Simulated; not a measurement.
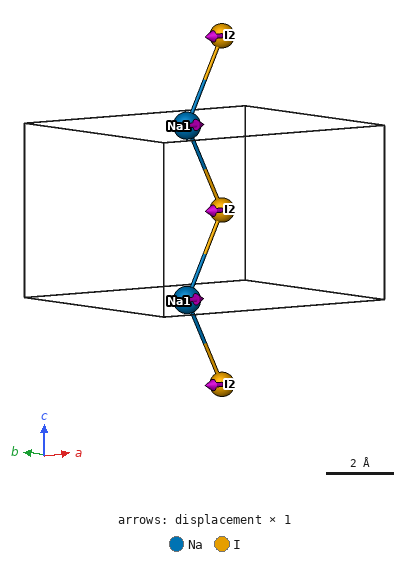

A relaxation of a wire of composition NaI. The starting structure is drawn; purple arrows show the displacements (the part carried along by the change of the cell is left out), at their true length.

The picture is a ball-and-stick view of the cell of the calculation, with the vacuum cut short, seen from a free direction.

Computed with an electronic-structure code, DFT PBE, scalar-relativistic, plane waves, PAW; settings changed.

Input
```yaml
crystal:
  lattice:
    - [10.3, 0.0, 0.0]
    - [0.0, 9.3, 0.0]
    - [0.0, 0.0, 5.2878369612]
  atoms:
    - { symbol: Na, position: [0.4358272213, 0.5, 0.0], spin: 0.5 }
    - { symbol: I, position: [0.5641727787, 0.5, 0.5], spin: 0.5 }
basis:
  ecutwfc: 420
kpoints:
  mp_grid: { grid: [1, 1, 12], shift: [0.0, 0.0, 0.5] }
hamiltonian:
  xc: pbe
scf:
  occupations: { method: gaussian, width: 0.05 }
  mixing: { algorithm: msr1, beta: 0.1 }
output:
  forces: true
  eigenvalues: true
  stress: true
magnetization:
  spin_polarized: true
relax:
  adjacent_minimum: "off"
  f_tol: 0.01
  max_steps: 45
  cell: { fix: [a, b, alpha, beta, gamma], stress_tol: 0.03 }
```

Run as
```bash
dft run input.yaml --threads 2 --pin off --max-ram 5120MiB --backend cpu --events-out ev --progress --plain --runs-dir out
```

### What did the optimiser do to the structure, and how much energy did it gain?

The largest moves relative to the structure's centre, 0.66 Å, are those of Na1 and I2. By element the largest moves are Na 0.66 Å, I 0.66 Å. Along the periodic axis the drawn cell goes c 5.288 → 5.752 Å (+8.8 %). Near-neighbour distances that change, for instance: Na1–I2 2.956 → 2.876 Å. Bond angles that change, for instance: I2–Na1–I2 126.9° → 179.7°, Na1–I2–Na1 126.9° → 179.7°. After 10 accepted moves (11 points after the start) the energy has fallen by 70.5 meV per cell of the calculation. Largest force component: 0.25 eV/Å at the start, under 0.0001 eV/Å at the end. At 1 point the geometry stayed and the basis and grid were re-selected for the new cell (energy shift of 0.5 meV per cell of the calculation at most each time). The program noted that the starting moments weren't kept.

Timing: the run behind this (2 atoms in its input) took 1.8 min of wall time on 2 threads of Arm Neoverse V1, with a peak memory of 0.68 GiB. The host was shared with other jobs. The program was a development build.
